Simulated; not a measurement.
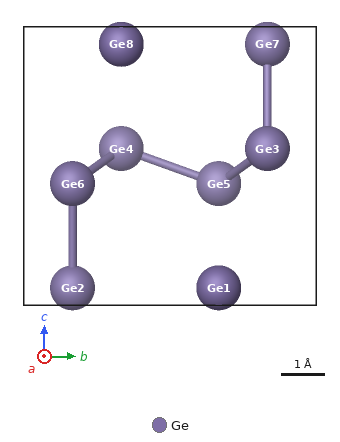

Fig. 1: The structure as given in the input (ball-and-stick view of the cell of the calculation, set on other vectors, along the a axis; atoms are numbered from 1 in the order of the input). An atom can appear more than once, as a periodic image. Near neighbours in the periodic cell (some may lie outside the picture): Ge has 4 Ge at 2.45 to 2.55 Å.

# What a change does: single-point calculation on Ge

System: Ge (8 atoms in the cell).
Method of run 1: DFT PBEsol, scalar-relativistic, plane waves, PAW, PAW set soft_1, no spin polarisation.

The structure derives from a Materials Project entry. Text and figures count atoms from 1; the logs count them from 0 in places.

## Input, run 1
```yaml
crystal:
  lattice:
    - [-3.9969482473, 0.0, 0.0]
    - [0.0, 0.0, -6.5963325278]
    - [0.0, -6.9229174395, 0.0]
  atoms:
    - { symbol: Ge, position: [0.0825629905, 0.9370884642, 0.3333333333] }
    - { symbol: Ge, position: [0.5825629905, 0.9370884642, 0.8333333333] }
    - { symbol: Ge, position: [0.4174370095, 0.4370884642, 0.1666666667] }
    - { symbol: Ge, position: [0.9174370095, 0.4370884642, 0.6666666667] }
    - { symbol: Ge, position: [-0.0825629905, 0.5629115358, 0.3333333333] }
    - { symbol: Ge, position: [0.4174370095, 0.5629115358, 0.8333333333] }
    - { symbol: Ge, position: [0.5825629905, 0.0629115358, 0.1666666667] }
    - { symbol: Ge, position: [1.0825629905, 0.0629115358, 0.6666666667] }
basis:
  ecutwfc: 420
kpoints:
  mp_grid: { grid: [10, 6, 6] }
hamiltonian:
  xc: pbesol
  pseudopotentials: { kind: paw, paw: { folder: soft_1 } }
scf:
  occupations: { method: gaussian, width: 0.15 }
output:
  forces: true
  stress: true
  eigenvalues: true
```

Launched with:
```bash
dft run input.yaml --threads 4 --pin off --max-ram 8192MiB --backend cpu --events-out ev --progress --plain --runs-dir out
```

Hardware: 4 threads of Arm Neoverse V1, 24 GiB of memory available, shared host.

## Output, shortened to warnings, some set-up lines, iterations and results (run 1)
```
Warning: [file] the record states the generating functional pbe (its physics header spells it `PBE`), which answers neither for hamiltonian.xc's functional nor for the pbesol family's — results may be inconsistent (PPs are generated against a specific XC)
Basis set: ecut = 420 eV, 3553 PW (Γ), exchange–correlation on 54×90×96 points (8 copies of the dense FFT grid, shifted against one another)
Symmetry: 8 space group operations
k-points: 96 of 360 (time reversal used)
Initial density: superposition of atomic densities (chi_scale 0.1, normalization cell)
[...]
SCF iter   1: F=—  HF=-34027.802804 eV  |F-HF|=—  |Δ(HF+E_count)|=         —  Δρ=3.39e-2  dr2=1.66e0  ethr=3.10e-3  ⟨swp⟩=5.9  Hψ=23110  notcnv=0
SCF iter   2: F=—  HF=-34027.695175 eV  |F-HF|=—  |Δ(HF+E_count)|=   1.08e-1  Δρ=2.20e-2  dr2=8.14e-1  ethr=1.48e-3  ⟨swp⟩=1.1  Hψ=7592  notcnv=0  defer=10
SCF iter   3: F=—  HF=-34027.534857 eV  |F-HF|=—  |Δ(HF+E_count)|=   1.60e-1  Δρ=3.56e-3  dr2=4.45e-2  ethr=7.26e-4  ⟨swp⟩=2.1  Hψ=7507  notcnv=0  defer=10
SCF iter   4: F=—  HF=-34027.530789 eV  |F-HF|=—  |Δ(HF+E_count)|=   4.07e-3  Δρ=2.41e-3  dr2=1.73e-2  ethr=3.98e-5  ⟨swp⟩=2.0  Hψ=10070  notcnv=0  defer=10
SCF iter   5: F=—  HF=-34027.532901 eV  |F-HF|=—  |Δ(HF+E_count)|=   2.11e-3  Δρ=6.21e-4  dr2=8.98e-4  ethr=1.54e-5  ⟨swp⟩=2.0  Hψ=11387  notcnv=0  defer=10
SCF iter   6: F=—  HF=-34027.533579 eV  |F-HF|=—  |Δ(HF+E_count)|=   6.79e-4  Δρ=1.73e-4  dr2=7.93e-5  ethr=8.02e-7  ⟨swp⟩=2.0  Hψ=11401  notcnv=0  defer=10
SCF iter   7: F=—  HF=-34027.533688 eV  |F-HF|=—  |Δ(HF+E_count)|=   1.09e-4  Δρ=5.49e-5  dr2=9.13e-6  ethr=7.08e-8  ⟨swp⟩=3.0  Hψ=11776  notcnv=0  defer=306
SCF iter   8: F=—  HF=-34027.533693 eV  |F-HF|=—  |Δ(HF+E_count)|=   4.85e-6  Δρ=1.35e-5  dr2=4.70e-7  ethr=8.15e-9  ⟨swp⟩=3.0  Hψ=11497  notcnv=0  defer=331
SCF iter   9: F=-34027.533693 eV  HF=-34027.533693 eV  |F-HF|=2.66e-8  |Δ(HF+E_count)|=   1.40e-7  Δρ=4.61e-6  dr2=4.17e-8  ethr=8.93e-11  ⟨swp⟩=9.6  Hψ=26947  notcnv=0
SCF 1 converged in 9 iterations: F = -34027.533693 eV  dr2 = 4.17e-8
SCF converged after 9 iterations
Free energy (F): -34027.533693 eV
Harris-Foulkes:  -34027.533693 eV  (|F-HF|=2.66e-8)
Internal energy: -34027.529169 eV  (E = F + TS)
E sigma→0 (E₀):  -34027.531431 eV
Entropy (-TS):   -0.004524 eV (-0.566 meV/atom)
Fermi energy:    8.386650 eV
--- Per-component energies (eV) ---
  E_band       = -1224.483459
  E_kinetic    = 740.586123
  E_local      = -17971.483215  (includes V_loc(G=0)·N_el)
  E_nonlocal   = 1752.688841
  E_hartree    = 8551.288973
  E_xc         = -567.984604
  E_vxc        = -520.182265  (∫ρ·V_xc dr)
  E_paw        = -15776.554186  (= ΣΔE_a)
  E_vpaw       = -2328.674607  (= ΣTr[D̂ρ^β])
  E_aug_tail   = 0.000136  (compensation charges beyond the density's cutoff)
  E_ewald      = -10763.414739
  E_core_change = 7.343502  (= ΣΔE_core)
  E_smearing   = -0.004524  (= −TS)
  E_closure    = -0.000000  (closes the sum)
  Σ components = -34027.533693   (vs F -34027.533693, Δ=0.00e0)
--- Forces (eV/Å), atoms counted from 1 ---
  atom   1  Ge     0.30712093    -0.04969145     0.37738915
  atom   2  Ge     0.30712093    -0.04969145     0.37738915
  atom   3  Ge    -0.30712093     0.04969145     0.37738915
  atom   4  Ge    -0.30712093     0.04969145     0.37738915
  atom   5  Ge    -0.30712093    -0.04969145    -0.37738915
  atom   6  Ge    -0.30712093    -0.04969145    -0.37738915
  atom   7  Ge     0.30712093     0.04969145    -0.37738915
  atom   8  Ge     0.30712093     0.04969145    -0.37738915
  max |Σ_I F_I| component: 1.67e-16 eV/Å
--- Stress (GPa, compression-positive) ---
       -0.586252       0.000000       0.000000
        0.000000       0.691249       0.000000
        0.000000       0.000000      -2.542891
  P = ⅓ Tr σ = -0.8126 GPa (-8.126 kbar)
```

The input of run 2 differs as follows (lines with − go, lines with + come):
```diff
-    - { symbol: Ge, position: [0.0825629905, 0.9370884642, 0.3333333333] }
-    - { symbol: Ge, position: [0.5825629905, 0.9370884642, 0.8333333333] }
-    - { symbol: Ge, position: [0.4174370095, 0.4370884642, 0.1666666667] }
-    - { symbol: Ge, position: [0.9174370095, 0.4370884642, 0.6666666667] }
-    - { symbol: Ge, position: [-0.0825629905, 0.5629115358, 0.3333333333] }
-    - { symbol: Ge, position: [0.4174370095, 0.5629115358, 0.8333333333] }
-    - { symbol: Ge, position: [0.5825629905, 0.0629115358, 0.1666666667] }
-    - { symbol: Ge, position: [1.0825629905, 0.0629115358, 0.6666666667] }
+    - { symbol: Ge, position: [0.0, 0.9370884642, 0.3571672157] }
+    - { symbol: Ge, position: [0.5, 0.9370884642, 0.8571672157] }
+    - { symbol: Ge, position: [0.5, 0.4370884642, 0.1428327843] }
+    - { symbol: Ge, position: [1.0, 0.4370884642, 0.6428327843] }
+    - { symbol: Ge, position: [0.0, 0.5629115358, 0.3094994509] }
+    - { symbol: Ge, position: [0.5, 0.5629115358, 0.8094994509] }
+    - { symbol: Ge, position: [0.5, 0.0629115358, 0.1905005491] }
+    - { symbol: Ge, position: [1.0, 0.0629115358, 0.6905005491] }
```

Predict how the results change.

With the same functional and potentials, run 2 lies 35.5 meV per atom lower. The pressure goes from −0.81 to −0.27 GPa. The largest force goes from 0.489 to 0.187 eV/Å. The SCF takes 10 iterations against 9.

## Output, shortened to warnings, some set-up lines, iterations and results (run 2)
```
Warning: [file] the record states the generating functional pbe (its physics header spells it `PBE`), which answers neither for hamiltonian.xc's functional nor for the pbesol family's — results may be inconsistent (PPs are generated against a specific XC)
Basis set: ecut = 420 eV, 3553 PW (Γ), exchange–correlation on 54×90×96 points (8 copies of the dense FFT grid, shifted against one another)
Symmetry: 8 space group operations
k-points: 96 of 360 (time reversal used)
Initial density: superposition of atomic densities (chi_scale 0.1, normalization cell)
[...]
SCF iter   1: F=—  HF=-34028.101941 eV  |F-HF|=—  |Δ(HF+E_count)|=         —  Δρ=3.50e-2  dr2=1.77e0  ethr=3.10e-3  ⟨swp⟩=6.2  Hψ=23146  notcnv=0
SCF iter   2: F=—  HF=-34027.992150 eV  |F-HF|=—  |Δ(HF+E_count)|=   1.10e-1  Δρ=2.27e-2  dr2=8.76e-1  ethr=1.58e-3  ⟨swp⟩=1.1  Hψ=7604  notcnv=0  defer=15
SCF iter   3: F=—  HF=-34027.816705 eV  |F-HF|=—  |Δ(HF+E_count)|=   1.75e-1  Δρ=3.75e-3  dr2=5.05e-2  ethr=7.82e-4  ⟨swp⟩=2.0  Hψ=7463  notcnv=0  defer=15
SCF iter   4: F=—  HF=-34027.814137 eV  |F-HF|=—  |Δ(HF+E_count)|=   2.57e-3  Δρ=2.51e-3  dr2=1.88e-2  ethr=4.51e-5  ⟨swp⟩=2.0  Hψ=10072  notcnv=0  defer=15
SCF iter   5: F=—  HF=-34027.817024 eV  |F-HF|=—  |Δ(HF+E_count)|=   2.89e-3  Δρ=6.67e-4  dr2=8.88e-4  ethr=1.68e-5  ⟨swp⟩=2.0  Hψ=11373  notcnv=0  defer=15
SCF iter   6: F=—  HF=-34027.817808 eV  |F-HF|=—  |Δ(HF+E_count)|=   7.83e-4  Δρ=1.94e-4  dr2=9.57e-5  ethr=7.93e-7  ⟨swp⟩=2.0  Hψ=11378  notcnv=0  defer=15
SCF iter   7: F=—  HF=-34027.817962 eV  |F-HF|=—  |Δ(HF+E_count)|=   1.54e-4  Δρ=6.32e-5  dr2=1.23e-5  ethr=8.54e-8  ⟨swp⟩=3.0  Hψ=11766  notcnv=0  defer=352
SCF iter   8: F=—  HF=-34027.817972 eV  |F-HF|=—  |Δ(HF+E_count)|=   9.73e-6  Δρ=1.64e-5  dr2=6.34e-7  ethr=1.09e-8  ⟨swp⟩=2.9  Hψ=11350  notcnv=0  defer=374
SCF iter   9: F=—  HF=-34027.817972 eV  |F-HF|=—  |Δ(HF+E_count)|=   3.38e-7  Δρ=8.00e-6  dr2=1.30e-7  ethr=8.93e-11  ⟨swp⟩=9.7  Hψ=30533  notcnv=0
SCF iter  10: F=-34027.817972 eV  HF=-34027.817972 eV  |F-HF|=5.55e-9  |Δ(HF+E_count)|=   1.14e-7  Δρ=3.75e-6  dr2=2.92e-8  ethr=8.93e-11  ⟨swp⟩=4.0  Hψ=21164  notcnv=0
SCF 1 converged in 10 iterations: F = -34027.817972 eV  dr2 = 2.92e-8
SCF converged after 10 iterations
Free energy (F): -34027.817972 eV
Harris-Foulkes:  -34027.817972 eV  (|F-HF|=5.55e-9)
Internal energy: -34027.815524 eV  (E = F + TS)
E sigma→0 (E₀):  -34027.816748 eV
Entropy (-TS):   -0.002448 eV (-0.306 meV/atom)
Fermi energy:    8.382251 eV
--- Per-component energies (eV) ---
  E_band       = -1224.946106
  E_kinetic    = 742.015978
  E_local      = -18057.859740  (includes V_loc(G=0)·N_el)
  E_nonlocal   = 1754.829991
  E_hartree    = 8594.909515
  E_xc         = -568.299494
  E_vxc        = -520.703319  (∫ρ·V_xc dr)
  E_paw        = -15778.989297  (= ΣΔE_a)
  E_vpaw       = -2333.052933  (= ΣTr[D̂ρ^β])
  E_aug_tail   = 0.000155  (compensation charges beyond the density's cutoff)
  E_ewald      = -10721.766134
  E_core_change = 7.343502  (= ΣΔE_core)
  E_smearing   = -0.002448  (= −TS)
  E_closure    = -0.000000  (closes the sum)
  Σ components = -34027.817972   (vs F -34027.817972, Δ=0.00e0)
--- Forces (eV/Å), atoms counted from 1 ---
  atom   1  Ge    -0.00000000     0.14485527     0.11857576
  atom   2  Ge    -0.00000000     0.14485527     0.11857576
  atom   3  Ge    -0.00000000    -0.14485527     0.11857576
  atom   4  Ge    -0.00000000    -0.14485527     0.11857576
  atom   5  Ge     0.00000000    -0.11589473    -0.11857470
  atom   6  Ge     0.00000000    -0.11589473    -0.11857470
  atom   7  Ge     0.00000000     0.11589473    -0.11857470
  atom   8  Ge     0.00000000     0.11589473    -0.11857470
  max |Σ_I F_I| component: 4.25e-6 eV/Å
--- Stress (GPa, compression-positive) ---
        0.209153       0.000000       0.000000
        0.000000      -0.150654       0.000000
        0.000000       0.000000      -0.857995
  P = ⅓ Tr σ = -0.2665 GPa (-2.665 kbar)
```

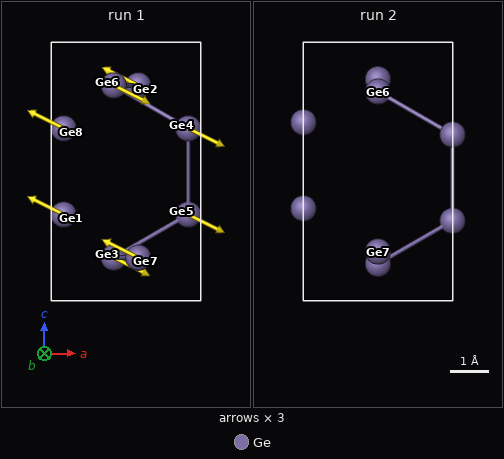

Fig. 2: The two input geometries at one scale (ball-and-stick view of the cell of the calculation, along the b axis). The yellow arrows on the first give the shifts of the atoms relative to the cell, with their mean removed, magnified 3 times. The largest moves, 0.37 Å, are those of 8 atoms (Ge1, Ge2, Ge3, Ge4 and others). (The mean shift of all atoms is removed.) The cell doesn't change. Among the contacts that change: Ge1–Ge5 2.555 → 2.490 Å.

## The two runs side by side

| quantity | run 1 | run 2 |
| --- | --- | --- |
| outcome | converged | converged |
| free energy per atom (eV) | −4253.4417 | −4253.4772 |
| energy per atom, smearing taken to zero (eV) | −4253.4414 | −4253.4771 |
| pressure (GPa) | −0.81 | −0.27 |
| largest force (eV/Å) | 0.489 | 0.187 |
| SCF iterations | 9 | 10 |
| irreducible k-points | 96 | 96 |
| plane waves at Γ | 3553 | 3553 |
| wall time (shared host) | 38 s | 46 s |

For both runs: Warnings: the PAW datasets were made with another functional.
